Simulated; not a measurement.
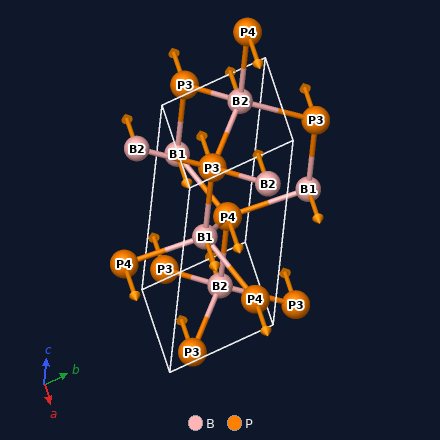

The system is BP (P6_3mc, No. 186; 4 atoms in the cell); the picture shows the reference structure; orange arrows give the pattern of the mode. 
- The energy is mapped over a normal mode and a strain (zone-centre modes of the 4-atom cell of this scan) (x along [1 0 0], y along [1 2 0], z along [0 0 1] of the conventional cell).
- First axis: amplitude of mode 4 (210 cm⁻¹), largest displacement in the unstrained cell. Second axis: strain +e along z and -e/2 along x and y.
- Nothing is relaxed (the pattern is fixed in fractional coordinates).
- Grid: 5 × 5 points; 15 points were computed and 10 follow by symmetry.
- Points are written as (first, second).
- Energies: eV per cell, counted from the lowest grid point.
- These are results of DFT PBEsol, scalar-relativistic, plane waves, PAW, not measurements. Settings: cutoff 520 eV, k-mesh 12×12×6 in the order of the run's cell vectors, gaussian smearing 0.05 eV, no spin polarisation.

Its coordinates:

```
CELL_PARAMETERS angstrom
3.17895 0.00000 0.00000
-1.58947 2.75305 0.00000
0.00000 0.00000 5.27495
ATOMIC_POSITIONS crystal
B 0.66667 0.33333 0.50047
B 0.33333 0.66667 0.00047
P 0.66667 0.33333 0.87453
P 0.33333 0.66667 0.37453
```

The input of one point:

```yaml
crystal:
  lattice:
    - [3.1789465825, 0.0, 0.0]
    - [-1.5894732913, 2.7530484977, 0.0]
    - [0.0, 0.0, 5.2749515351]
  atoms:
    - { symbol: B, position: [0.6666666667, 0.3333333333, 0.5004724161] }
    - { symbol: B, position: [0.3333333333, 0.6666666667, 0.0004724161] }
    - { symbol: P, position: [0.6666666667, 0.3333333333, 0.8745275839] }
    - { symbol: P, position: [0.3333333333, 0.6666666667, 0.3745275839] }
basis:
  ecutwfc: 520.0
kpoints:
  mp_grid: { grid: [12, 12, 6] }
hamiltonian:
  xc: pbesol
scf:
  occupations: { method: gaussian, width: 0.05 }
output:
  forces: true
  stress: true
  eigenvalues: true
  write_density: true
  write_potential: true
  elf: true
  volumetric_format: npy
```

Range: amplitude of mode 4 (210 cm⁻¹), largest displacement in the unstrained cell from −0.214 to 0.214 Å; strain +e along z and -e/2 along x and y from −7.0 to 7.0 %.

> Predict the map.

The lowest grid point is at (0.000 Å, 0.0 %). It is the only kind of minimum in the scanned range. The highest grid point, (−0.214 Å, −7.0 %), lies 0.77 eV above the lowest.

| second ↓, first → | −0.214 | −0.107 | 0.000 | 0.107 | 0.214 |
| --- | --- | --- | --- | --- | --- |
| 7.0 | 0.76 | 0.53 | 0.45 | 0.53 | 0.76 |
| 3.5 | 0.44 | 0.20 | 0.12 | 0.20 | 0.44 |
| 0.0 | 0.32 | 0.08 | 0.00 | 0.08 | 0.32 |
| −3.5 | 0.41 | 0.20 | 0.13 | 0.20 | 0.41 |
| −7.0 | 0.77 | 0.60 | 0.56 | 0.60 | 0.77 |

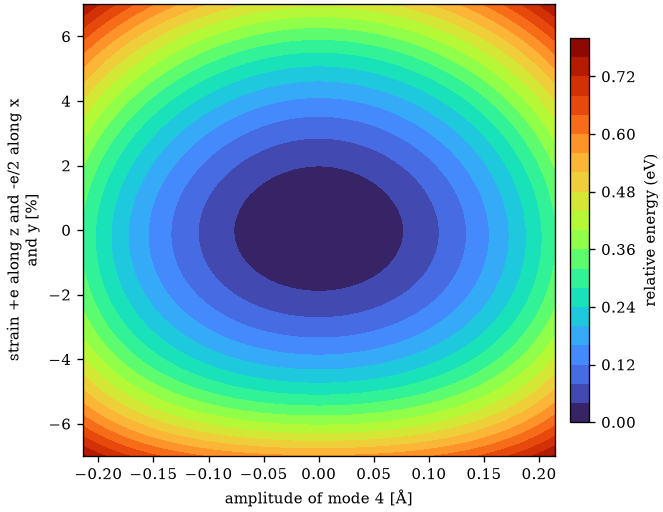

Drawn: filled contours. Between grid points the surface is interpolated.

The whole map (15 points run) took 3.2 min on 1 thread of Intel(R) Xeon(R) Platinum 8488C (Sapphire Rapids), with other jobs on the host.
